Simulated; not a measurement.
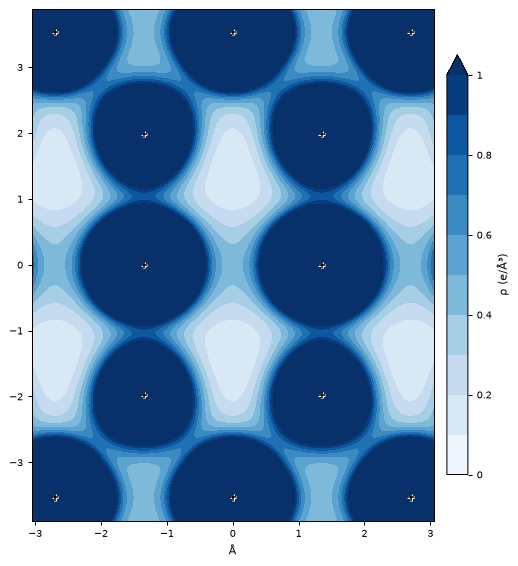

The valence charge density (pseudo) on a plane through atoms (crosses mark nuclei in the plane).

Computed with DFT PBE, scalar-relativistic, plane waves, PAW.

Candidates:
A. WO₂, a = 5.00 Å, b = 5.00 Å, c = 2.70 Å, α = 90.00°, β = 90.00°, γ = 90.00°. Space group P4₂/mnm.
B. BiTe, a = 4.55 Å, b = 4.60 Å, c = 6.47 Å, α = 90.00°, β = 90.00°, γ = 90.00°. Space group Immm; changed on purpose from its base cell (strain +0.0125 x Voigt [0, 0, 0, 0, 0, 1], atoms carried along); computed without spin polarisation.
C. SrFeO₃, a = 3.84 Å, b = 3.84 Å, c = 3.84 Å, α = 90.00°, β = 90.00°, γ = 90.00°. Space group Pm-3m; a cell that goes back to a database of computed crystals (as listed there, or changed since), not necessarily the ambient phase; started from the database_221 prototype, which need not be the ambient phase; spin-polarised.

Question: Which candidate gave the map?

Answer: Candidate A: WO₂ on the (110) plane of the conventional cell, which holds W and O. W–O (1.98 Å): ρ at the midpoint is about 0.88 e/Å³. W–W (2.70 Å): ρ at the midpoint is about 0.45 e/Å³.

Wall times: PBE single point (2 atoms), 35 s; PBE cell relaxation (2 runs, 5 to 6 atoms), 65 to 89 s each. They ran on one thread of various Arm Neoverse and Intel Xeon processors. This isn't a like-for-like benchmark. The hosts were shared, and the program was a development build.
